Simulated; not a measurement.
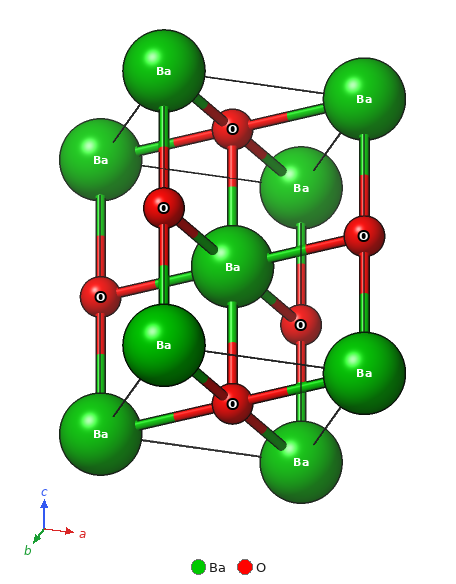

The figure gives a ball-and-stick picture of the atoms, viewed from a general direction. Atoms at the boundary of the conventional unit cell (the box) are drawn once for each face, edge or corner they touch.

- The material is BaO.
- The symmetry is that of I4/mmm (No. 139), on a body-centred tetragonal lattice.
- There are 4 atoms in the cell: 2 Ba, 2 O.
- Ba is coordinated by six O in an octahedral arrangement. O is surrounded by six Ba in an octahedral arrangement.
- The bonds build a three-dimensional framework.

It derives from a structure as deposited in the Crystallography Open Database. The cell was then strained or its atoms displaced on purpose. It was the input of a calculation with the program.

Time and hardware: the PBE single point behind this (2 atoms in its input) took 0.96 s (wall time) on 4 threads of Arm Neoverse V1, with a peak memory of 0.34 GiB. The host was shared, and the program was a development build.
